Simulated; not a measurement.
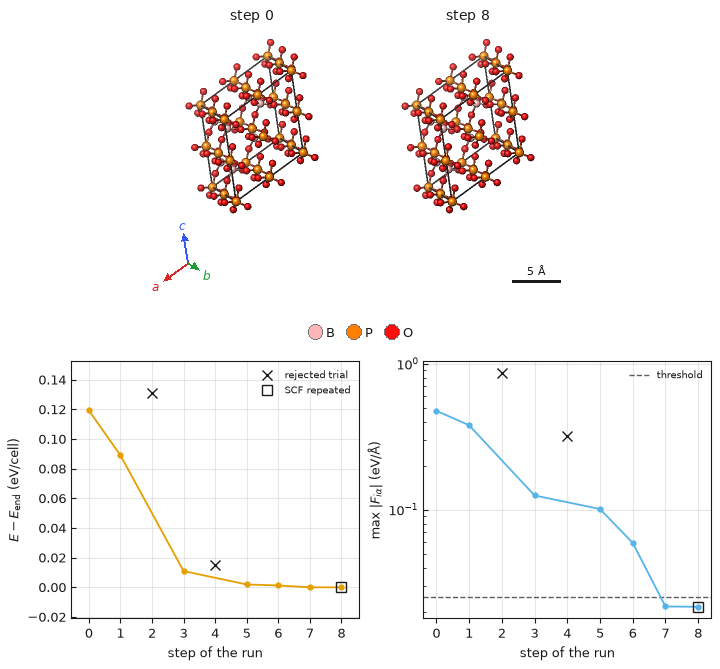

First and last geometry of a relaxation of a defect cell of composition B7P8O32 (cell charge +1), with the history of the run. Style: ball-and-stick. Shown: the cell of the calculation, from a free direction.

Case: B vacancy (site d), charge +1, atoms relaxed at the host's cell.

Theory: DFT PBE, scalar-relativistic, plane waves, PAW. Set-up: plane-wave cutoff 420 eV; k-point mesh 2 × 2 × 2; occupations gaussian; smearing width 0.01 eV; collinear spin; atoms relaxed in a fixed cell; force threshold 0.025 eV/Å; at most 45 steps.

Question: Did the run converge, and what did it change?

Answer: It converged. Over 5 accepted moves (8 points after the start) the energy falls by 0.119 eV per cell of the calculation. Largest force component: 0.48 eV/Å at the start, 0.022 eV/Å at the end. The line search rejected the trial steps at points 2, 4 of the run, counted from 0. 1 step only repeated the SCF at the same geometry. The largest moves, 0.14 Å, are those of O atoms. By element the largest moves are O 0.14 Å, P 0.04 Å, B 0.03 Å. The cell stays as it was. Some distances before and after: B–O 1.486 → 1.501 Å, B–O 1.470 → 1.457 Å, B–O 1.468 → 1.480 Å, O–P 1.549 → 1.541 Å. Among the angles between lasting bonds that change: O–P–O 118.0° → 114.2°, O–B–O 111.6° → 109.0°, B–O–P 132.4° → 134.4°.

```
step  E − E(0), meV/atom  largest force component, eV/Å                         note
   0                0.00                         0.4758                             
   1               -0.64                         0.3788                             
   2                0.26                         0.8622                     rejected
   3               -2.31                         0.1251                             
   4               -2.22                         0.3193                     rejected
   5               -2.50                         0.1010                             
   6               -2.51                         0.0592                             
   7               -2.54                         0.0217                             
   8               -2.54                         0.0216  same geometry, SCF repeated
```

Limits of the set-up: the cell is charged, on a uniform background, and energies carry no finite-size correction.

The PBE relaxation behind this (47 atoms in its input) needed 92 s (wall time) on 4 threads of Intel Xeon 6975P-C (Granite Rapids), with a peak memory of 2.1 GiB. The command was `dft run input.yaml --threads 4 --pin off --max-ram 6144MiB --backend cpu --events-out ev --progress --plain --runs-dir out`. The machine was shared, so the time is rough. The program was a development build.
